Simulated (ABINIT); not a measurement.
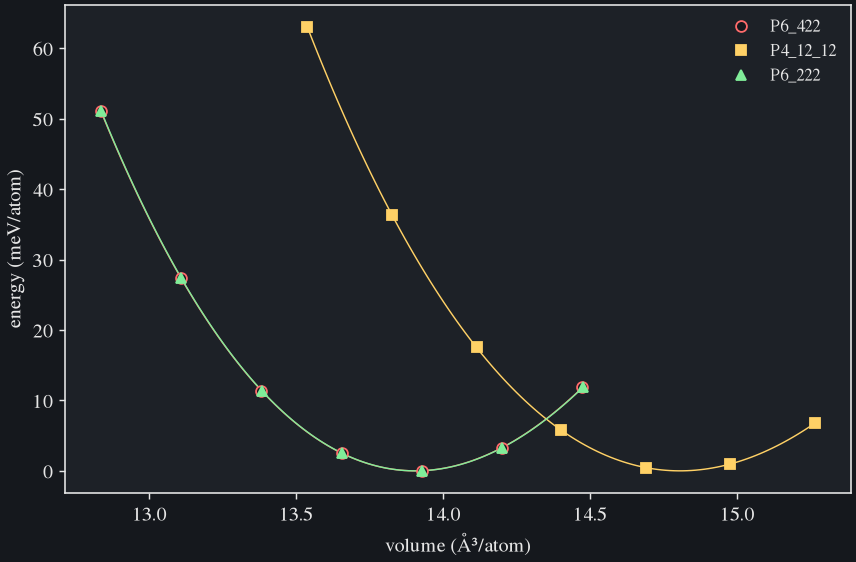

The picture above shows the energy against volume, with one curve for each structure, for SiO₂. Each energy curve has its own zero, so the curves don't rank the structures.

How it was computed, with ABINIT 10.8.3: plane-wave DFT, no spin polarisation; energies at scaled volumes of the given cell, shape and fractions fixed, counted from the fit's minimum, third-order Birch-Murnaghan fit. Level: PBE.

```tsv
setting	value
occupations	Fermi–Dirac
smearing width	0.05 eV
potentials	JTH PAW PBE v2.0
wave cutoff	625.9 eV
```

Settings that differ: P6_422: k mesh 6×6×5; P4_12_12: k mesh 6×6×4; P6_222: k mesh 6×6×5.

The numbers behind the figure:

P6_422:
```
volume (Å³/atom)  energy (meV/atom)
           12.84              51.09
           13.11              27.35
           13.38              11.40
           13.66               2.52
           13.93               0.03
           14.20               3.30
           14.47              11.84
```

P4_12_12:
```
volume (Å³/atom)  energy (meV/atom)
           13.54              63.06
           13.83              36.39
           14.11              17.52
           14.40               5.78
           14.69               0.46
           14.98               0.99
           15.27               6.78
```

P6_222:
```
volume (Å³/atom)  energy (meV/atom)
           12.84              51.09
           13.11              27.35
           13.38              11.39
           13.66               2.52
           13.93               0.03
           14.20               3.30
           14.48              11.84
```

Caveats: pressures at fixed basis lie under the slope of the energies; the atomic fractions, and in a volume scan the shape, are frozen while scaling, which makes layered, chain and framework solids too stiff.

Time and hardware: 3 timed runs behind this (PBE equation of state; inputs of 9 to 12 atoms) took 5.1 to 25 min of wall time each, on 1 to 4 threads or MPI ranks of various Arm Neoverse and Intel Xeon processors. Launch command of the longest: `mpirun --bind-to none -np 4 abinit run.abi > log 2>&1`. The hosts were shared, so the times are rough.
